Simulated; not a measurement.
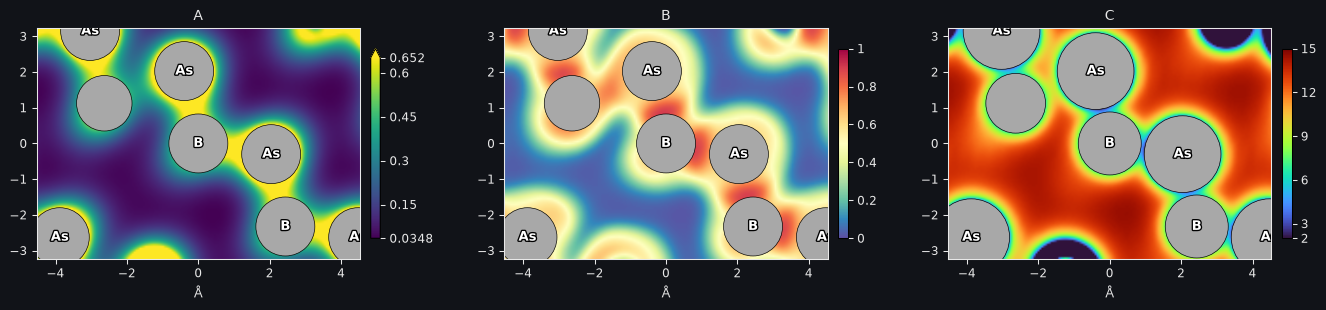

BAs: 3 fields on the (11̄0) plane of the conventional cell, with unlabelled colour scales. Grey discs cover the atomic cores.

Space group P1; not relaxed (largest force 1.5 eV/Å).

Computed with DFT PBEsol, scalar-relativistic, plane waves, PAW.

Question: Match the panels to the quantities (electron localisation function, electrostatic potential energy of an electron and valence pseudo-density).

Answer: Panel A: valence pseudo-density. Panel B: electron localisation function. Panel C: electrostatic potential energy of an electron (low next to the atoms, rising into the space between them). From the grid: B–As (2.06 Å): the density is about 0.78 e/Å³ at the midpoint; the ELF peaks at about 0.90 between the atoms.

The PBEsol single point behind this (6 atoms in its input) took 29 s of wall time on 2 threads of Arm Neoverse V2, with a peak memory of 0.66 GiB. The host was shared, and the program was a development build.
